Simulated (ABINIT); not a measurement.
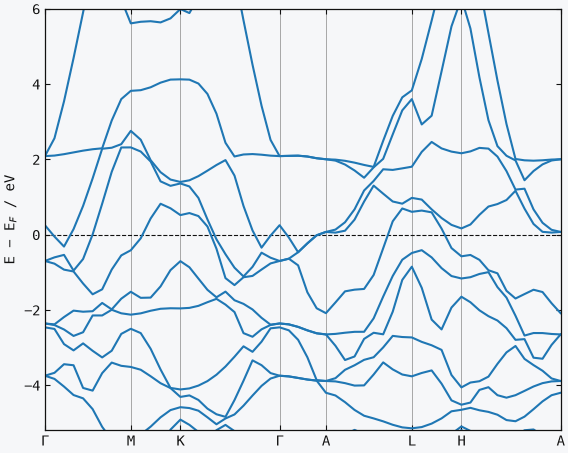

Band structure. Energies are counted from the Fermi level. The path runs straight from each named point to the next.

> Which Bravais lattice do the labels of the path belong to?

A hexagonal (primitive) lattice: the path Γ–M–K–Γ–A–L–H–A runs through the special points of its Brillouin zone.

The ABINIT input:

```
# Datasets: ground state, then fixed potential
ndtset 2

# Pseudopotentials
pp_dirpath "./"
pseudos "Pt.upf, Mo.upf"

# Structure
acell 5.3318145023 5.3318145022 8.5549564621
rprim
     1.0000000000     0.0000000000     0.0000000000
    -0.5000000000     0.8660254038     0.0000000000
     0.0000000000     0.0000000000     1.0000000000
ntypat 2
znucl 78 42
natom 2
typat 1 2
xred
     0.3333333333     0.6666666667     0.5000000000
     0.6666666667     0.3333333333     0.0000000000

# Plane-wave basis
ecut 1142.878222 eV

# Exchange and correlation
ixc -116133

# Bands and occupations
occopt 3
tsmear 0.05 eV

# SCF cycle
nstep 100

# Output
iomode 3
prtwf 0
prteig 0
prtebands 0
enunit 1
prtden1 1

# Dataset 1
kptopt1 1
ngkpt1 11 11 6
nshiftk1 1
shiftk1 0.0 0.0 0.0
nband1 20
tolvrs1 1.0e-10

# Dataset 2: bands along G-M-K-G-A-L-H-A
iscf2 -2
getden2 1
nband2 26
nbdbuf2 4
tolwfr2 1.0e-11
kptopt2 -7
ndivsm2 5
prteig2 1
prtvol2 -3
kptbounds2
     0.0000000000     0.0000000000     0.0000000000
     0.5000000000     0.0000000000     0.0000000000
     0.3333333333     0.3333333333     0.0000000000
     0.0000000000     0.0000000000     0.0000000000
     0.0000000000     0.0000000000     0.5000000000
     0.5000000000     0.0000000000     0.5000000000
     0.3333333333     0.3333333333     0.5000000000
     0.0000000000     0.0000000000     0.5000000000
```

System: MoPt, space group P-6m2 (No. 187), 2 atoms in the cell.

Level of theory: PBEsol, PseudoDojo NC SR PBEsol v0.4.1 standard, no spin polarisation, no spin-orbit coupling, 11×11×6 k mesh, 1143 eV cutoff, Fermi-Dirac smearing of 0.05 eV; code ABINIT 10.8.3 (patched build).

> Does this material conduct, going by its bands?

A metal: 3 bands cross the Fermi level along this path.

> Which levels at A lie nearest to the Fermi level?

At A the nearest levels lie 2.08 eV below and 0.07 eV above the Fermi level.

Spin-orbit coupling is left out, which matters for Pt. The cell is at −11 GPa in this functional. The cell comes from a database of computed structures, and whether it is the stable form of this composition wasn't checked. Bands are joined in order of energy, so crossings between the computed points show as kinks or gaps.

The PBEsol band structure behind this (2 atoms in its input) took 2.7 min on one thread of Arm Neoverse V2. Command: `abinit run.abi > log 2>&1`. The host was shared with other jobs.
